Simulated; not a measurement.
**Single-point calculation of Al$_{3}$Cu**

System: Al$_{3}$Cu (P4/mmm, 8 atoms in the cell).
Method: DFT r2SCAN, scalar-relativistic, plane waves, PAW, no spin polarisation.

The structure derives from a Materials Project entry. It belongs to a series of runs on one base structure; here: the relaxed cell repeated 2 times. Figures and captions count atoms from 1; the log counts them from 0 in places.

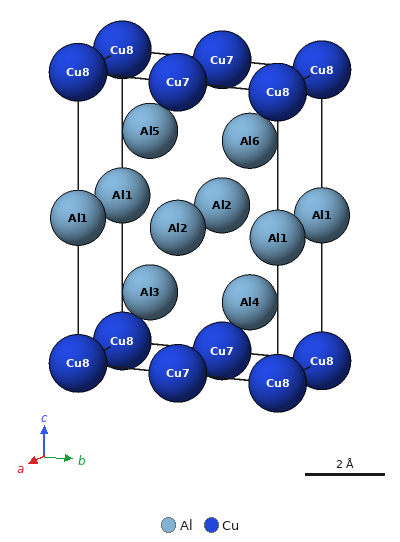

Fig. 1: The structure (spheres-only view of the cell of the calculation, seen slightly off an axis; atoms are numbered from 1 in the order of the input). An atom can appear more than once, as a periodic image.

### Results in brief

- outcome: converged
- space group (tolerance 0.01 Å): P4/mmm (123)
- electrons treated: 56
- free energy: −16505.6748 eV
- Fermi energy: 10.311 eV
- gap on the k-point mesh: none (metallic)
- pressure: 0.06 GPa
- largest force (length of the vector): 0.001 eV/Å
- hardware: 2 threads of Intel Xeon @ 2.50GHz (Skylake/Cascade Lake), 189 GiB of memory available, shared host
- wall time: 65 s (CPU time 2.1 min)
- peak memory: 0.94 GiB

### Input file
```yaml
crystal:
  lattice:
    - [2.7737808629, 0.0, 0.0]
    - [0.0, 5.5475617258, 0.0]
    - [0.0, 0.0, 7.591863114]
  atoms:
    - { symbol: Al, position: [0.0, 0.0, 0.5] }
    - { symbol: Al, position: [0.0, 0.5, 0.5] }
    - { symbol: Al, position: [0.5, 0.25, 0.2226430005] }
    - { symbol: Al, position: [0.5, 0.75, 0.2226430005] }
    - { symbol: Al, position: [0.5, 0.25, 0.7773569995] }
    - { symbol: Al, position: [0.5, 0.75, 0.7773569995] }
    - { symbol: Cu, position: [0.0, 0.5, 0.0] }
    - { symbol: Cu, position: [0.0, 0.0, 0.0] }
basis:
  ecutwfc: 500
kpoints:
  mp_grid: { grid: [12, 6, 6] }
hamiltonian:
  xc: r2scan
scf:
  occupations: { method: gaussian, width: 0.15 }
output:
  forces: true
  stress: true
  eigenvalues: true
```

Launch command:
```bash
dft run input.yaml --threads 2 --pin off --max-ram 5120MiB --backend cpu --events-out ev --progress --plain --runs-dir out
```

### The program's output
```
Engine: dft, x86_64-unknown-linux-gnu
Pseudopotentials: kind: paw
Pseudopotential: Al, paw, valence charge 3, recommended cutoff 500 eV (meta_gga), Al.paw
Pseudopotential: Cu, paw, valence charge 19, recommended cutoff 500 eV (meta_gga), Cu.paw
Functional definition: r2SCAN
  parameter k0 = 0.174
  parameter k1 = 0.065
  parameter a1 = 4.9479
  exchange = r2scan_x(k0 = k0, k1 = k1, a1 = a1)
  correlation = r2scan_c
Crystal: 8 atoms, lattice volume = 116.821 Å³
Basis set: ecut = 500 eV, 2961 PW (Γ), exchange–correlation on 96×180×240 points (64 copies of the dense FFT grid, shifted against one another)
Bands: 36, of which v1, the nominal top of the filled ones, is band 28 counted from 1 (27 counted from 0)
Symmetry: 16 space group operations
Space group: P4/mmm (ITA 123), of the structure as read, at distance tolerance 4.9e-5 Å
k-points: 112 of 432
Non-local potential: Al, projectors of the file, l = 0: 2, l = 1: 2, l = 2: 1
Non-local potential: Cu, projectors of the file, l = 0: 3, l = 1: 2, l = 2: 3, l = 3: 1
PAW form: soft (Blöchl's): semilocal exchange-correlation on the pseudo side does not see the compensation charge
PAW frozen core: Al, regenerated for the run's functional (the file was generated under x = pbe(κ = 0.804, μ = 0.2195149727645171), c = pbe(β = 0.06672455060314922))
PAW frozen core: Cu, regenerated for the run's functional (the file was generated under x = pbe(κ = 0.804, μ = 0.2195149727645171), c = pbe(β = 0.06672455060314922))
PAW one-centre angular grid: Al, 302 points (default); XC on 160 Gauss nodes
PAW one-centre angular grid: Cu, 590 points (default); XC on 160 Gauss nodes
Initial density: superposition of atomic densities (neutral atoms: chi_scale 0, normalization atom), corrected by the library's trained network
Initial wavefunctions: pseudopotential atomic-orbital guess
Functional: x = r2scan, c = r2scan; τ floored in thin density (d = 2e-4 eV/Å³)
SCF iter   1: F=—  HF=-16505.694879 eV  |F-HF|=—  |Δ(HF+E_count)|=         —  Δρ=2.23e-2  dr2=5.69e-1  dr2_τ=3.11e-2  ethr=1.77e-3  ⟨swp⟩=8.1  Hψ=18970  notcnv=0  defer=3
preconditioner: auto → Kerker (q_TF=auto, 2.414 Å⁻¹)  [metal: Δε(μ)=0.008 eV  Ē_g=7.768 eV  σ=0.150 eV  W_gap=0.03  n_scr=26 (ndim 8)  ℏωp=21.7 eV  f_vac=0.000  D(μ)=2.56/eV (n_scr^D=10)]
SCF iter   2: F=—  HF=-16505.743423 eV  |F-HF|=—  |Δ(HF+E_count)|=   4.85e-2  Δρ=1.82e-2  dr2=2.05e-1  dr2_τ=2.18e-3  ethr=1.02e-3  ⟨swp⟩=2.0  Hψ=7343  notcnv=0  defer=248
SCF iter   3: F=—  HF=-16505.683975 eV  |F-HF|=—  |Δ(HF+E_count)|=   5.94e-2  Δρ=5.16e-3  dr2=6.85e-2  dr2_τ=9.32e-5  ethr=3.65e-4  ⟨swp⟩=2.0  Hψ=6288  notcnv=0  defer=248
SCF iter   4: F=—  HF=-16505.674733 eV  |F-HF|=—  |Δ(HF+E_count)|=   9.24e-3  Δρ=1.45e-3  dr2=3.15e-3  dr2_τ=2.28e-5  ethr=1.22e-4  ⟨swp⟩=1.1  Hψ=4945  notcnv=0  defer=246
SCF iter   5: F=—  HF=-16505.675087 eV  |F-HF|=—  |Δ(HF+E_count)|=   3.55e-4  Δρ=6.67e-4  dr2=1.71e-3  dr2_τ=3.42e-6  ethr=5.62e-6  ⟨swp⟩=2.4  Hψ=5372  notcnv=0  defer=246
SCF iter   6: F=—  HF=-16505.674842 eV  |F-HF|=—  |Δ(HF+E_count)|=   2.45e-4  Δρ=2.83e-4  dr2=1.36e-4  dr2_τ=2.31e-7  ethr=3.05e-6  ⟨swp⟩=1.8  Hψ=4031  notcnv=0  defer=246
SCF iter   7: F=—  HF=-16505.674842 eV  |F-HF|=—  |Δ(HF+E_count)|=   1.70e-7  Δρ=5.04e-5  dr2=2.60e-6  dr2_τ=1.26e-8  ethr=2.44e-7  ⟨swp⟩=2.0  Hψ=4369  notcnv=0  defer=246
SCF iter   8: F=—  HF=-16505.674845 eV  |F-HF|=—  |Δ(HF+E_count)|=   3.57e-6  Δρ=2.20e-5  dr2=4.78e-7  dr2_τ=1.73e-9  ethr=4.65e-9  ⟨swp⟩=2.1  Hψ=5651  notcnv=0  defer=246
SCF iter   9: F=-16505.674845 eV  HF=-16505.674845 eV  |F-HF|=1.47e-8  |Δ(HF+E_count)|=   2.85e-8  Δρ=4.77e-6  dr2=2.41e-8  dr2_τ=1.26e-10  ethr=1.79e-10  ⟨swp⟩=9.3  Hψ=16638  notcnv=0
SCF 1 converged in 9 iterations: F = -16505.674845 eV  dr2 = 2.41e-8
  greatest PAW one-centre occupation: 1.000 electrons in one spin orbital (limit 2), on the Cu atom at site 7 (counted from 0), in its partial waves of l = 0
```

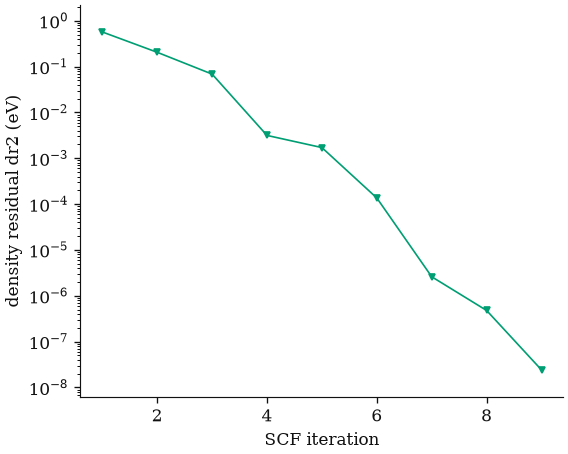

Fig. 2: Convergence of the self-consistent field: density residual dr2 against the SCF iteration. The residual falls at every step.

```
SCF converged after 9 iterations
Free energy (F): -16505.674845 eV
Harris-Foulkes:  -16505.674845 eV  (|F-HF|=1.47e-8)
Internal energy: -16505.642783 eV  (E = F + TS)
E sigma→0 (E₀):  -16505.658814 eV
Entropy (-TS):   -0.032063 eV (-4.008 meV/atom)
Fermi energy:    10.310614 eV
--- Per-component energies (eV) ---
  E_band       = -951.801678
  E_kinetic    = 741.557900
  E_local      = -15104.715468  (includes V_loc(G=0)·N_el)
  E_nonlocal   = 840.865311
  E_hartree    = 6988.649317
  E_xc         = -390.918503
  E_vxc        = -441.675156  (∫ρ·V_xc dr)
  E_paw        = -6188.811567  (= ΣΔE_a)
  E_vpaw       = -991.386850  (= ΣTr[D̂ρ^β])
  E_aug_tail   = 0.000291  (compensation charges beyond the density's cutoff)
  E_vtau       = 26.231417  (kinetic-family band-sum trace: ∫τ·v_τ [+ j·A + Jᵃ·Aᵃ] dr)
  E_ewald      = -3391.307200
  E_core_change = -0.962864  (= ΣΔE_core)
  E_smearing   = -0.032063  (= −TS)
  E_closure    = -0.000000  (closes the sum)
  Σ components = -16505.674845   (vs F -16505.674845, Δ=0.00e0)
--- Forces (eV/Å), atoms counted from 1 ---
  atom   1  Al    -0.00000000     0.00000000     0.00000000
  atom   2  Al    -0.00000000     0.00000000     0.00000000
  atom   3  Al     0.00000000    -0.00000000     0.00079961
  atom   4  Al     0.00000000    -0.00000000     0.00079961
  atom   5  Al     0.00000000     0.00000000    -0.00079961
  atom   6  Al     0.00000000     0.00000000    -0.00079961
  atom   7  Cu     0.00000000     0.00000000     0.00000000
  atom   8  Cu     0.00000000     0.00000000     0.00000000
  max |Σ_I F_I| component: 1.73e-18 eV/Å
--- Stress (GPa, compression-positive) ---
        0.208926       0.000000       0.000000
        0.000000       0.208924       0.000000
        0.000000       0.000000      -0.228771
  P = ⅓ Tr σ = 0.0630 GPa (0.630 kbar)
--- Band table (eV; the first three rows and the last of 112) ---
  k-point 0: bands = ["-107.2160", "-107.2146", "-63.0697", "-63.0678", "-63.0127", "-62.9906", "-62.9906", "-62.9889", "-1.6001", "0.9467", "1.2849", "3.2020", "3.4354", "4.4140", "5.5087", "5.5812", "5.6537", "5.7118", "5.9338", "6.5056", "6.5247", "6.6005", "6.6005", "6.7072", "6.9986", "7.8876", "8.3276", "8.4068", "10.8759", "13.0840", "14.4103", "14.6210", "15.7972", "16.9777", "17.4800", "17.4800"]
  k-point 1: bands = ["-107.2160", "-107.2146", "-63.0697", "-63.0678", "-63.0127", "-62.9906", "-62.9906", "-62.9889", "-1.5240", "0.2863", "2.0732", "3.2737", "3.4742", "4.3704", "4.9603", "5.6178", "5.6538", "5.8162", "5.8272", "6.5056", "6.6005", "6.6005", "6.7072", "6.8717", "6.9986", "7.6793", "8.1727", "8.4823", "11.7404", "12.3548", "13.0697", "16.1080", "16.6559", "16.9765", "17.5529", "17.5529"]
  k-point 2: bands = ["-107.2160", "-107.2146", "-63.0697", "-63.0678", "-63.0127", "-62.9906", "-62.9906", "-62.9889", "-1.2975", "-0.3784", "3.1080", "3.4841", "3.5698", "4.2600", "4.3756", "5.1776", "5.6385", "5.6538", "5.8824", "6.5056", "6.6004", "6.6004", "6.7072", "6.8697", "6.9986", "7.3987", "8.7980", "8.8146", "11.1576", "11.8627", "13.3403", "16.9741", "17.6039", "17.7698", "17.7698", "17.8001"]
  k-point 111: bands = ["-107.2139", "-107.2139", "-63.0669", "-63.0669", "-63.0117", "-63.0117", "-62.9998", "-62.9998", "4.5591", "4.5591", "4.5996", "4.5996", "4.9058", "4.9058", "4.9815", "4.9815", "6.1513", "6.1513", "6.3464", "6.3464", "6.4016", "6.4016", "6.8116", "6.8116", "7.7436", "7.7436", "10.6636", "10.6636", "10.7965", "10.7965", "11.2832", "11.2832", "12.0558", "12.0558", "15.1163", "15.1163"]
```

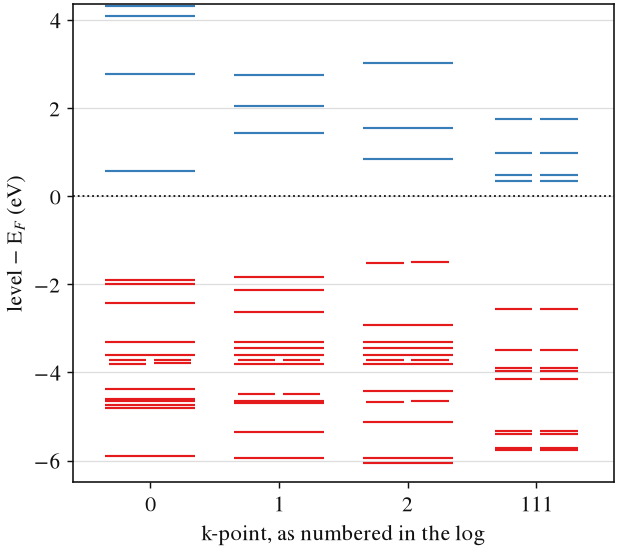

Fig. 3: Kohn–Sham levels near the Fermi level (dotted) at the few k-points that the log prints; levels within 0.02 eV of each other stand side by side. The system is metallic on the full mesh.
